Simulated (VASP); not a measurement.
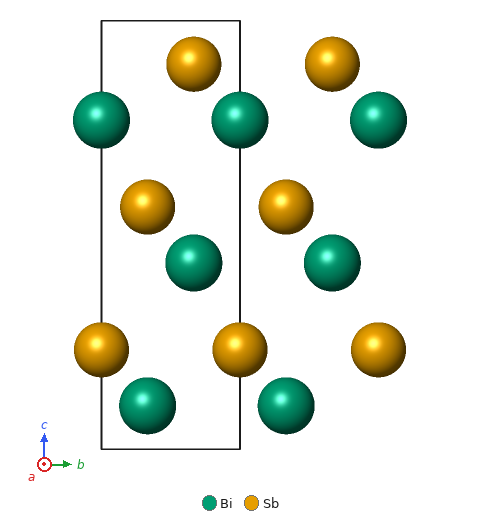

Projection along an edge of the hexagonal mesh, stacking direction c upwards. Every atom sits on one of the three columns of the mesh; call them A, B, C in the order in which they first turn up. The sequence starts with the first layer at or above the cell's origin.

BiSb. Coordinates: a cell listed in the Materials Project, as set up for an electronic-structure calculation.

Read off the stacking sequence over one period.

Answer. Bi(A) – Sb(B) – Bi(C) – Sb(A) – Bi(B) – Sb(C) (six layers in 11.93 Å).

Cost: the PBE single point behind this (2 atoms in its input) took 26 s of wall time on one MPI rank of Intel Xeon Platinum 8559C (Emerald Rapids). Command: `mpirun -np 1 vasp_std > vasp.out`. The host was shared, so the time is rough.
